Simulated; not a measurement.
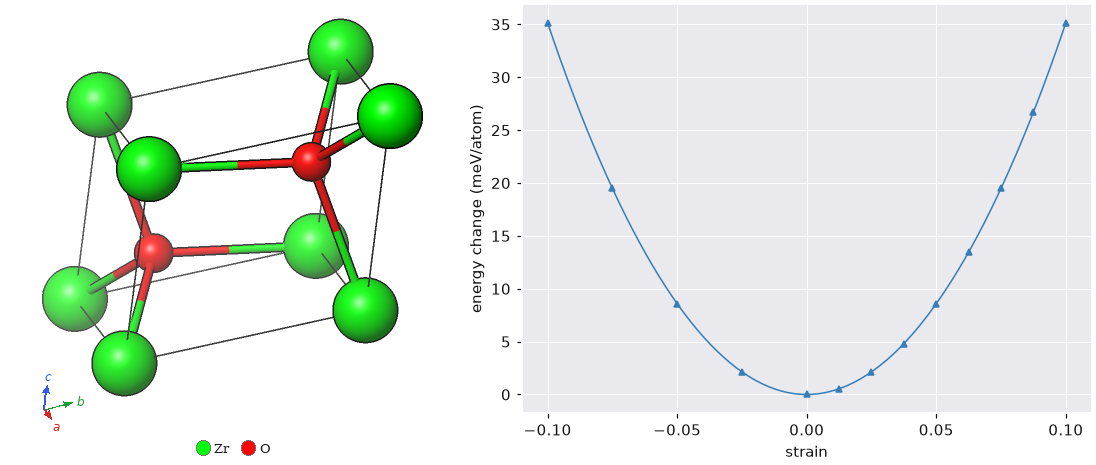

Plotted: energy change against strain for ZrO₂, space group Fm-3m (No. 225). The cell is drawn beside the plot.

The given structure:
```
CELL_PARAMETERS angstrom
0.00000 2.53500 2.53500
2.53500 0.00000 2.53500
2.53500 2.53500 0.00000
ATOMIC_POSITIONS crystal
Zr 0.00000 0.00000 0.00000
O 0.25000 0.25000 0.25000
O 0.75000 0.75000 0.75000
```

Computed with an electronic-structure code: homogeneous strain of a crystal along one Voigt pattern with engineering shear, fractional coordinates fixed, by plane-wave density functional theory with PAW datasets, free energies less that of the undisturbed cell, pressure positive in compression; scalar-relativistic. Level: r2SCAN, no spin polarisation.

- wave cutoff: 500 eV
- k mesh: 8×8×8
- occupations: Gaussian
- smearing width: 0.05 eV
- k shift: (0, 0, 0) (mesh steps)
- start: as given
- strain pattern: (0, 0, 0, 1, 0, 0) (xx yy zz yz xz xy with engineering shear)

The points at strain −0.075, −0.025, 0.05 and 0.1 follow from computed ones by symmetry.

From this curve and the settings, what does the calculation give for the tensile stress summed over the strain pattern, pressure and gap on the k mesh at the same points?

The tensile stress summed over the strain pattern rises from −10.4 GPa at strain −0.1000 to 10.4 GPa at 0.1000, and changes sign near 0.000. The pressure goes from 6.061 GPa at strain −0.1000 to 6.061 GPa at 0.1000, not monotonically, with a low of 3.005 GPa at 0.0000. The gap on the k mesh stays open and runs from 3.963 eV at strain −0.1000 to 3.963 eV at 0.1000, with its least value, 3.922 eV, at 0.0000.

| strain | tensile stress summed over the strain pattern (GPa) | pressure (GPa) | gap on the k mesh (eV) |
| --- | --- | --- | --- |
| −0.1000 | −10.4 | 6.061 | 3.963 |
| −0.0750 | −7.6 | 4.714 | 3.946 |
| −0.0500 | −5.0 | 3.762 | 3.933 |
| −0.0250 | −2.5 | 3.194 | 3.925 |
| 0.0000 | 0.0 | 3.005 | 3.922 |
| 0.0125 | 1.2 | 3.052 | 3.923 |
| 0.0250 | 2.5 | 3.194 | 3.925 |
| 0.0375 | 3.7 | 3.430 | 3.928 |
| 0.0500 | 5.0 | 3.762 | 3.933 |
| 0.0625 | 6.3 | 4.189 | 3.939 |
| 0.0750 | 7.6 | 4.714 | 3.946 |
| 0.0875 | 9.0 | 5.338 | 3.954 |
| 0.1000 | 10.4 | 6.061 | 3.963 |

Keep in mind: reference crystal is not relaxed.

Cost: 8 of the runs behind this (r2SCAN single point; inputs of 3 atoms) took 6.6 to 13 s of wall time each (median 13 s), on one thread of Intel Xeon at 2.5 GHz (Skylake/Cascade Lake), where recorded. Some hosts were shared, so the times are rough. The program was a development build.
